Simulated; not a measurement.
System: LiBr, space group Fm-3m (No. 225).

The given structure:
```xyz
2
Lattice="0.0000 2.7868 2.7868 2.7868 0.0000 2.7868 2.7868 2.7868 0.0000" Properties=species:S:1:pos:R:3 pbc="T T T"
Br    2.7868    2.7868    2.7868
Li    0.0000    0.0000    0.0000
```

Method: plane-wave DFT, spinors without magnetism; elastic constants in Voigt order on the axes of the given cell. Level: BPBE, spin-orbit coupling, no spin polarisation.

| setting | value |
| --- | --- |
| k mesh | 6×6×6 |
| occupations | fixed |
| potentials | built-in PAW |
| wave cutoff | 420 eV |
| density cutoff | 1680 eV |
| program settings | xc grid level 2, xc grid task forces |

Describe the result: the Young's modulus as a surface whose radius and colour give its value in each direction.

Over all directions E runs from 27 to 42 GPa, a ratio of 1.56. E is 27 GPa along x, y and z alike, and 42 GPa along the body diagonal x + y + z. The Hill averages are K = 22 GPa and G = 14 GPa; K/G = 1.57.

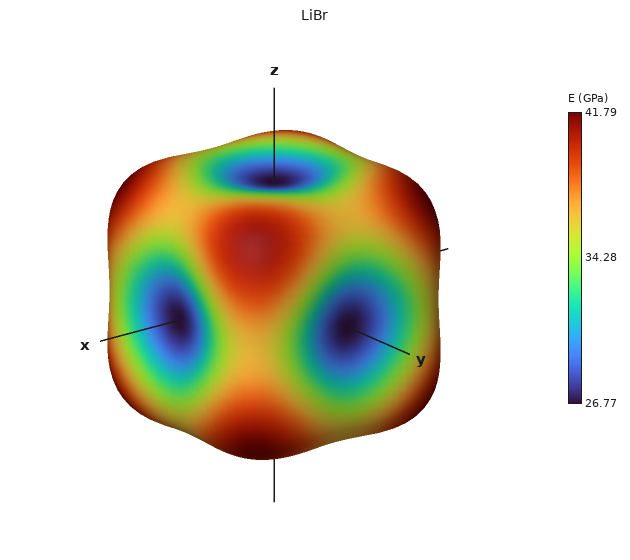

Limits of the calculation: the functional was run on potentials made for another functional.

Cost: the BPBE elastic-constant run with spin-orbit coupling behind this (2 atoms in its input) took 15 s of wall time on one thread of Arm Neoverse V2. Launch command: `dft run input.yaml --threads 1 --pin off --max-ram 2560MiB --backend cpu --events-out ev --progress --plain --runs-dir out`. The host was shared, and the program was a development build.
